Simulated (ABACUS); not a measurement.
## C: geometry relaxation (part 1 of 2)

- system: C (Fd-3m, 2 atoms in the cell)
- method: Kohn-Sham DFT of a periodic cell, rSCAN, SG15 ONCV 1.2 PBE, no spin polarisation (ABACUS 3.10.1)

The structure derives from an entry of the Crystallography Open Database.

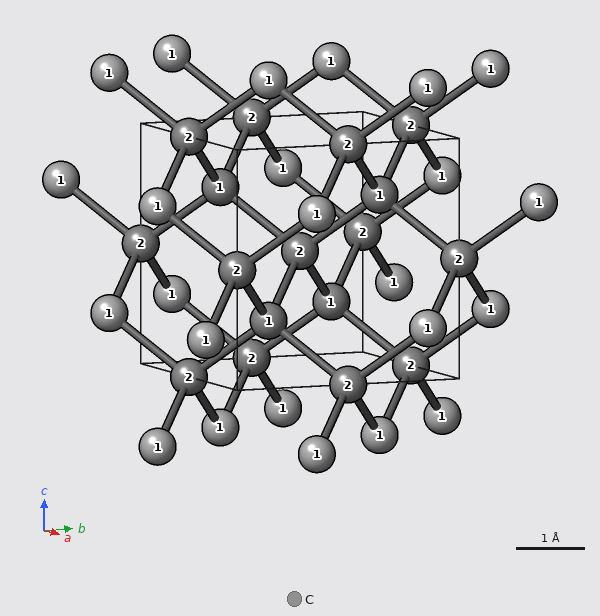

**Figure 1.** The starting structure (ball-and-stick view of the cell 4 times as large as that of the calculation, set on its symmetry axes, seen slightly off an axis; neighbours outside the cell are drawn fainter; atoms are numbered from 1 in the order of the input). Near neighbours in the crystal (not all of them lie inside the picture): C has 4 C at 1.54 Å.

**The input**
```
INPUT_PARAMETERS
suffix              C
calculation         cell-relax
basis_type          pw
pseudo_dir          ./
latname             fcc
symmetry            1
dft_functional      MGGA_X_RSCAN+MGGA_C_RSCAN
ecutwfc             95
pseudo_rcut         10
nspin               1
nbands              8
ks_solver           dav
smearing_method     fd
smearing_sigma      0.00367493
scf_thr             1e-08
scf_nmax            100
mixing_type         broyden
mixing_beta         0.7
cal_force           1
cal_stress          1
mixing_tau          1
relax_nmax          60
force_thr_ev        0.005
relax_method        cg
out_stru            1
stress_thr          0.2
kpar                4
```

**File STRU**
```
ATOMIC_SPECIES
C 12.0110 C_ONCV_PBE-1.2.upf

LATTICE_CONSTANT
6.7401617577

ATOMIC_POSITIONS
Direct

C
0.0
2
0.2500000000 0.2500000000 0.2500000000 1 1 1
0.5000000000 0.5000000000 0.5000000000 1 1 1
```

**File KPT**
```
K_POINTS
0
Gamma
8 8 8 0 0 0
```

Hardware: 4 threads of Intel Xeon @ 2.50GHz (Skylake/Cascade Lake), 16 GiB of memory available, shared host.

Run as:
```bash
OMP_NUM_THREADS=1 mpirun -np 4 abacus > log
```

**Log**
```
ABACUS v3.10.1

               Atomic-orbital Based Ab-initio Computation at UStc

 ------------------------------------------------------------------------------------

 READING GENERAL INFORMATION
                           global_out_dir = OUT.C/
                           global_in_card = INPUT
                               pseudo_dir = ./
                              orbital_dir =
                                    DSIZE = 4
                                    GSIZE = 1

 READING UNITCELL INFORMATION
                                    ntype = 1
                  lattice constant (Bohr) = 6.74016
              lattice constant (Angstrom) = 3.56674

 READING ATOM TYPE 1
                               atom label = C
                      L=0, number of zeta = 1
                      L=1, number of zeta = 1
                      L=2, number of zeta = 1
             number of atom for this type = 2

                        TOTAL ATOM NUMBER = 2
DIRECT COORDINATES
    atom                   x                   y                   z     mag                  vx                  vy                  vz
taud_C1            0.2500000000        0.2500000000        0.2500000000  0.0000        0.0000000000        0.0000000000        0.0000000000
taud_C2            0.5000000000        0.5000000000        0.5000000000  0.0000        0.0000000000        0.0000000000        0.0000000000

                          Volume (Bohr^3) = 76.551
                             Volume (A^3) = 11.3437

 Lattice vectors: (Cartesian coordinate: in unit of a_0)
                 -0.5                  +0                +0.5
                   +0                +0.5                +0.5
                 -0.5                +0.5                  +0
 Reciprocal vectors: (Cartesian coordinate: in unit of 2 pi/a_0)
                   -1                  -1                  +1
                   +1                  +1                  +1
                   -1                  +1                  -1
 The esolver type has been set to : ksdft_pw

                PAO radial cut off (Bohr) = 10

 Read in pseudopotential file is C_ONCV_PBE-1.2.upf
                     pseudopotential type = NC
          exchange-correlation functional = PBE
                 nonlocal core correction = 0
                        valence electrons = 4
                                     lmax = 1
                           number of zeta = 0
                     number of projectors = 4
                           L of projector = 0
                           L of projector = 0
                           L of projector = 1
                           L of projector = 1
 XC functional updated to : MGGA_X_RSCAN+MGGA_C_RSCAN
          exchange-correlation functional = MGGA_X_RSCAN+MGGA_C_RSCAN
     initial pseudo atomic orbital number = 0

 SETUP THE ELECTRONS NUMBER
             electron number of element C = 4
       total electron number of element C = 8
            AUTOSET number of electrons:  = 8
                           occupied bands = 4
                                   NBANDS = 8
                                   NLOCAL = 18

 SETUP THE PLANE WAVE BASIS
 energy cutoff for charge/potential (unit:Ry) = 380
            fft grid for charge/potential = [ 30, 30, 30 ]
                        fft grid division = [ 1, 1, 1 ]
        big fft grid for charge/potential = [ 30, 30, 30 ]
                                     nbxx = 27000
                                     nrxx = 27000

 SETUP PLANE WAVES FOR CHARGE/POTENTIAL
                    number of plane waves = 9577
                         number of sticks = 595

 PARALLEL PW FOR CHARGE/POTENTIAL
     PROC   COLUMNS(POT)             PW
        1            595           9577
 --------------- sum -------------------
        1            595           9577
                            number of |g| = 149
                                  max |g| = 436
                                  min |g| = 0

----------- Double Check Mixing Parameters Begin ------------
mixing_type: broyden
mixing_beta: 0.7
mixing_gg0: 1
mixing_gg0_min: 0.1
mixing_ndim: 8
----------- Double Check Mixing Parameters End ------------

 LATTICE VECTORS: (CARTESIAN COORDINATE: IN UNIT OF A0)
                 -0.5                  +0                +0.5
                   +0                +0.5                +0.5
                 -0.5                +0.5                  +0
                       right hand lattice = 1
                                   NORM_A = 0.707107
                                   NORM_B = 0.707107
                                   NORM_C = 0.707107
                           ALPHA (DEGREE) = 60
                           BETA  (DEGREE) = 60
                           GAMMA (DEGREE) = 60

 The lattice vectors have been changed (STRU_SIMPLE.cif)

(for optimal symmetric configuration:)
                             BRAVAIS TYPE = 3
                     BRAVAIS LATTICE NAME = 03. Cubic F (face-centered)
                                    ibrav = 3
                                    IBRAV = 3
                                  BRAVAIS = FACE CENTERED CUBIC
                       LATTICE CONSTANT A = 1
Original cell was already a primitive cell.
                        ROTATION MATRICES = 48
              PURE POINT GROUP OPERATIONS = 24
                   SPACE GROUP OPERATIONS = 48
                                       C2 = 3
                                       C3 = 8
                                       C4 = 0
                                       C6 = 0
                                       S1 = 6
                                       S3 = 0
                                       S4 = 6
                                       S6 = 0
                              POINT GROUP = T_d
               POINT GROUP IN SPACE GROUP = O_h

 SETUP K-POINTS
                                    nspin = 1
                   Input type of k points = Monkhorst-Pack(Gamma)
                                   nkstot = 512
                       right hand lattice = 1
(for reciprocal lattice: )
                             BRAVAIS TYPE = 2
                     BRAVAIS LATTICE NAME = 02. Cubic I (body-centered)
                                    ibrav = 2
                       right hand lattice = 1
(for k-lattice: )
                             BRAVAIS TYPE = 2
                     BRAVAIS LATTICE NAME = 02. Cubic I (body-centered)
                                    ibrav = 2
                       right hand lattice = 1
                        ROTATION MATRICES = 48
                               nkstot_ibz = 29
K-POINTS REDUCTION ACCORDING TO SYMMETRY
     IBZ    DIRECT_X    DIRECT_Y    DIRECT_Z  WEIGHT  ibz2bz
       1  0.00000000  0.00000000  0.00000000  0.0020       0
       2  0.12500000  0.12500000  0.12500000  0.0156       1
       3  0.25000000  0.25000000  0.25000000  0.0156       2
       4  0.37500000  0.37500000  0.37500000  0.0156       3
       5  0.50000000  0.50000000  0.50000000  0.0078       4
       6  0.12500000  0.12500000  0.00000000  0.0117       9
       7  0.25000000  0.25000000  0.12500000  0.0469      10
       8  0.37500000  0.37500000  0.25000000  0.0469      11
       9  0.50000000  0.50000000  0.37500000  0.0469      12
      10  0.50000000  0.37500000  0.37500000  0.0469      13
      11  0.37500000  0.25000000  0.25000000  0.0469      14
      12  0.12500000  0.12500000  0.25000000  0.0234      15
      13  0.25000000  0.25000000  0.00000000  0.0117      18
      14  0.37500000  0.37500000  0.12500000  0.0469      19
      15  0.50000000  0.50000000  0.25000000  0.0469      20
      16 -0.37500000  0.37500000  0.37500000  0.0469      21
      17  0.50000000  0.25000000  0.25000000  0.0234      22
      18  0.37500000  0.37500000  0.00000000  0.0117      27
      19  0.50000000  0.50000000  0.12500000  0.0469      28
      20 -0.25000000  0.37500000  0.37500000  0.0234      29
      21  0.50000000  0.50000000  0.00000000  0.0059      36
      22  0.37500000  0.25000000  0.12500000  0.0469      83
      23  0.50000000  0.37500000  0.25000000  0.0938      84
      24  0.50000000  0.37500000 -0.37500000  0.0469      85
      25  0.50000000  0.37500000  0.12500000  0.0469      92
      26  0.50000000  0.37500000 -0.25000000  0.0938      93
      27 -0.37500000  0.37500000  0.25000000  0.0469      94
      28 -0.12500000  0.50000000  0.37500000  0.0234     101
      29  0.50000000  0.25000000 -0.25000000  0.0117     166

                               nkstot now = 29
[... K-POINTS DIRECT COORDINATES: 29 rows ...]

           k-point number in this process = 8
       minimum distributed K point number = 7
[... stars of the k points ...]

[... K-POINTS CARTESIAN COORDINATES: 8 rows ...]

[... K-POINTS DIRECT COORDINATES: 8 rows ...]

 SETUP PLANE WAVES FOR WAVE FUNCTIONS
     energy cutoff for wavefunc (unit:Ry) = 95
              fft grid for wave functions = [ 30, 30, 30 ]
                    number of plane waves = 1471
                         number of sticks = 169

 PARALLEL PW FOR WAVE FUNCTIONS
     PROC   COLUMNS(POT)             PW
        1            169           1471
 --------------- sum -------------------
        1            169           1471

 SETUP NONLOCAL PSEUDOPOTENTIALS IN PLANE WAVE BASIS
 C non-local projectors:
 projector 1 L=0
 projector 2 L=0
 projector 3 L=1
 projector 4 L=1
      TOTAL NUMBER OF NONLOCAL PROJECTORS = 16

 Init Non-Local PseudoPotential table :
 Init Non-Local-Pseudopotential done.

                                     npwx = 1243

 -------------------------------------------
 STEP OF RELAXATION : 1
 -------------------------------------------
                                 init_chg = atomic

 PW ALGORITHM --------------- ION=   1  ELEC=   1--------------------------------

 Density error is 0.106128563417
                          Error Threshold = 0.01
----------------------------------------------------------
     Energy           Rydberg                 eV
----------------------------------------------------------
 E_KohnSham     -22.7628010920       -309.7037972918
 E_Harris       -22.1832645109       -301.8187975897
 E_Fermi        0.9919292188         13.4958893881
----------------------------------------------------------

 PW ALGORITHM --------------- ION=   1  ELEC=   2--------------------------------

 Density error is 0.00683515566959
                          Error Threshold = 0.00132660704272
----------------------------------------------------------
     Energy           Rydberg                 eV
----------------------------------------------------------
 E_KohnSham     -22.7773081697       -309.9011762095
 E_Harris       -22.6461469142       -308.1166357784
 E_Fermi        1.1490820815         15.6340637785
----------------------------------------------------------

 PW ALGORITHM --------------- ION=   1  ELEC=   3--------------------------------

 Density error is 5.41247701648e-05
                          Error Threshold = 8.54394458698e-05
----------------------------------------------------------
     Energy           Rydberg                 eV
----------------------------------------------------------
 E_KohnSham     -22.7779604929       -309.9100515227
 E_Harris       -22.7790241180       -309.9245228843
 E_Fermi        1.1719354906         15.9450003612
----------------------------------------------------------

 PW ALGORITHM --------------- ION=   1  ELEC=   4--------------------------------

 Density error is 1.01476515174e-06
                          Error Threshold = 6.7655962706e-07
----------------------------------------------------------
     Energy           Rydberg                 eV
----------------------------------------------------------
 E_KohnSham     -22.7779757219       -309.9102587233
 E_Harris       -22.7794855927       -309.9308015693
 E_Fermi        1.1726358068         15.9545286518
----------------------------------------------------------

 PW ALGORITHM --------------- ION=   1  ELEC=   5--------------------------------

 Density error is 2.16749800919e-08
                          Error Threshold = 1.26845643968e-08
----------------------------------------------------------
     Energy           Rydberg                 eV
----------------------------------------------------------
 E_KohnSham     -22.7779758897       -309.9102610062
 E_Harris       -22.7777411592       -309.9070673343
 E_Fermi        1.1723000510         15.9499604594
----------------------------------------------------------

 PW ALGORITHM --------------- ION=   1  ELEC=   6--------------------------------

 Density error is 1.85886348829e-10
                          Error Threshold = 2.70937251149e-10
----------------------------------------------------------
     Energy           Rydberg                 eV
----------------------------------------------------------
 E_KohnSham     -22.7779758914       -309.9102610292
 E_KS(sigma->0) -22.7779758914       -309.9102610292
 E_Harris       -22.7779600011       -309.9100448314
 E_band         2.2005067210         29.9394298922
 E_one_elec     7.9694838948         108.4303910882
 E_Hartree      1.9401693929         26.3973588290
 E_xc           -7.1129406759        -96.7765227285
 E_Ewald        -25.5746885031       -347.9614882179
 E_entropy(-TS) -0.0000000000        -0.0000000000
 E_descf        0.0000000000         0.0000000000
 E_exx          0.0000000000         0.0000000000
 E_Fermi        1.1723332638         15.9504123428
----------------------------------------------------------

 charge density convergence is achieved
 final etot is -309.91026103 eV
 EFERMI = 15.950412343 eV

 STATE ENERGY(eV) AND OCCUPATIONS    NSPIN == 1
[... levels at 8 further k points ...]

------------------------------------------------------------------------------------------
 TOTAL-FORCE (eV/Angstrom)
------------------------------------------------------------------------------------------
                        C1         0.0000000000         0.0000000000         0.0000000000
                        C2         0.0000000000         0.0000000000         0.0000000000
------------------------------------------------------------------------------------------
```
